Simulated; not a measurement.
Structure data:

```yaml
crystal:
  lattice:
    - [4.01556, 0.00000, 0.00000]
    - [0.00000, 4.01556, 0.00000]
    - [0.00000, 0.00000, 4.01556]
  atoms:
    - { symbol: Al, position: [0.00000, 0.00000, 0.00000] }
    - { symbol: Al, position: [0.00000, 0.50000, 0.50000] }
    - { symbol: Al, position: [0.50000, 0.00000, 0.50000] }
    - { symbol: Al, position: [0.50000, 0.50000, 0.00000] }
```

**Before looking at a picture, describe the arrangement of atoms.**

The element is aluminium. Space group: Fm-3m (No. 225). Lattice: face-centred cubic. The structure is of the kind named face-centred cubic (Cu type). The cell holds four atoms. The Al atoms are each bonded to twelve Al in a cuboctahedral arrangement at 2.84 Å. The bonds build a three-dimensional framework.

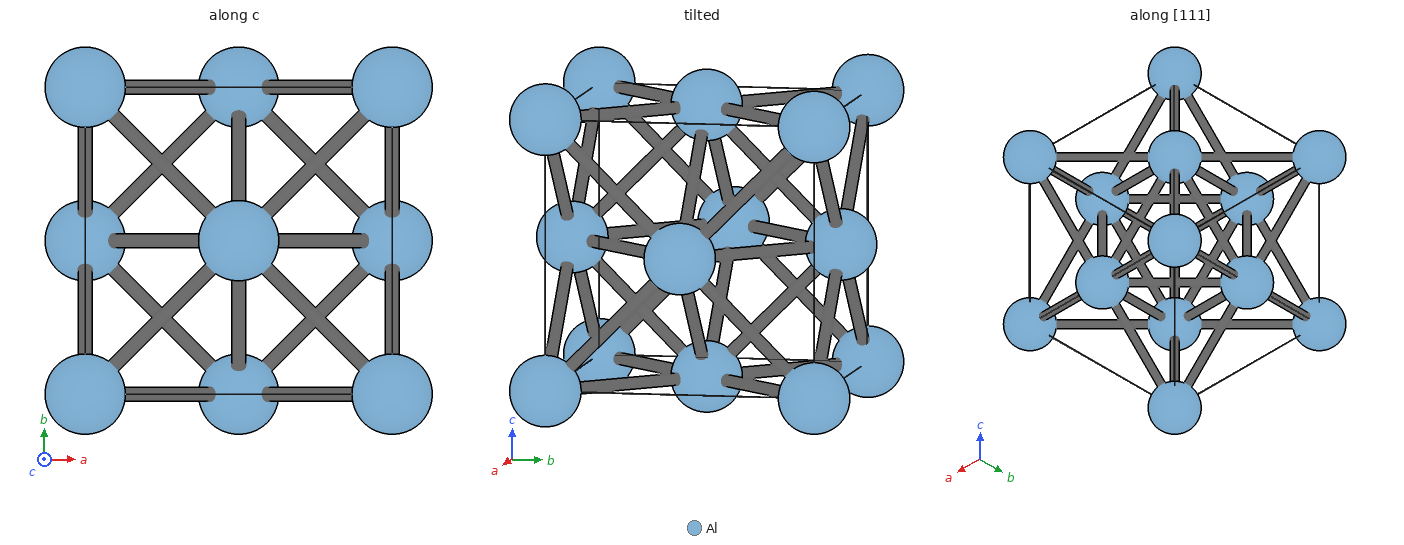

The crystal in a ball-and-stick representation, seen along the c axis, slightly off an axis and along [111]. The frame is the conventional unit cell; atoms at its boundary are shown with their periodic copies. Colours: aluminium light blue.

Starting structure: a structure as deposited in the Crystallography Open Database. Earlier steps of the study may have refined or changed the cell and positions. It was run through an electronic-structure code as a DFT input.

Timing: a run of the PBEsol single point behind this took 2.8 s (wall time) on one thread (processor not recorded). The program was a development build.
